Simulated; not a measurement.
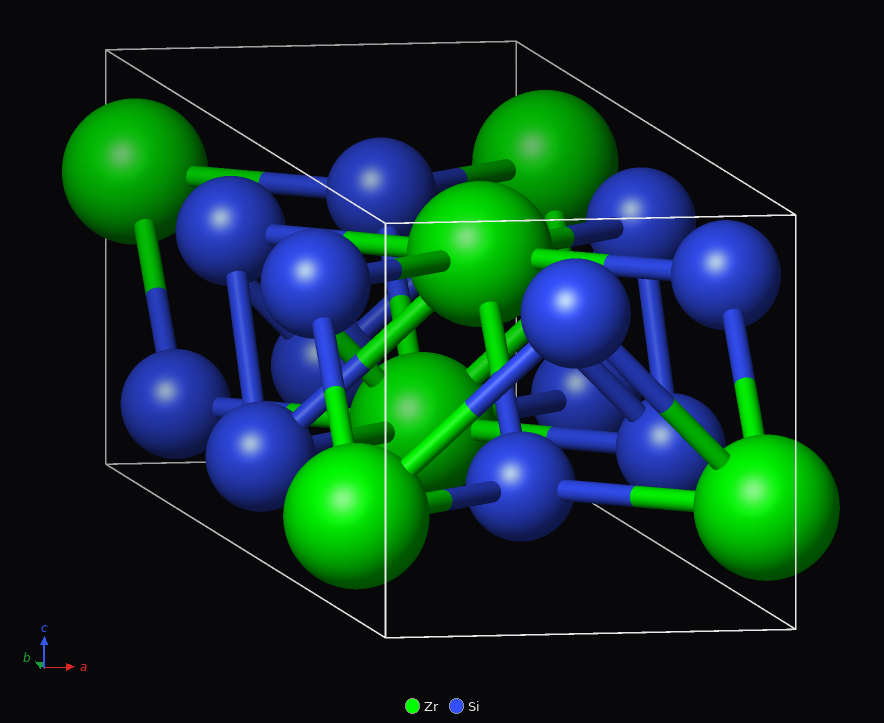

Figure: ball-and-stick view slightly off an axis. The lines enclose the conventional unit cell; boundary atoms appear with their images.

Lattice parameters: a = 3.849 Å, b = 14.372 Å, c = 3.849 Å, α = 90.00°, β = 90.00°, γ = 90.00°.

Sticks join Si–Si up to 2.58 Å, Si–Zr up to 3.57 Å (cut-off distances).

### What ratio of elements does the structure have?

ZrSi2. The cell holds 4 Zr, 8 Si, counting shared atoms by their share.

### State the lattice type.

Base-centred orthorhombic.

### Give the space group.

Cmcm (No. 63), with Zr on 4c, Si on 4c and Si on 4c.

### How far does the bonding extend?

The bonds build a three-dimensional framework.

Provenance: a structure based on an entry of the Materials Project. It was relaxed with the program, DFT r2SCAN, scalar-relativistic, plane waves, PAW under a constraint or pressure on the cell, so some stress remains.

At this level of theory the cell isn't at rest (stretched, at -8 GPa), so its distances can differ from those at equilibrium, the more so the softer the solid.

The r2SCAN cell relaxation behind this (6 atoms in its input) took 38 s of wall time on 8 threads of Arm Neoverse V2, with a peak memory of 0.95 GiB. The command was `dft run input.yaml --threads 8 --pin off --max-ram 20480MiB --backend cpu --events-out ev --progress --plain --runs-dir out`. The host was shared, and the program was a development build.
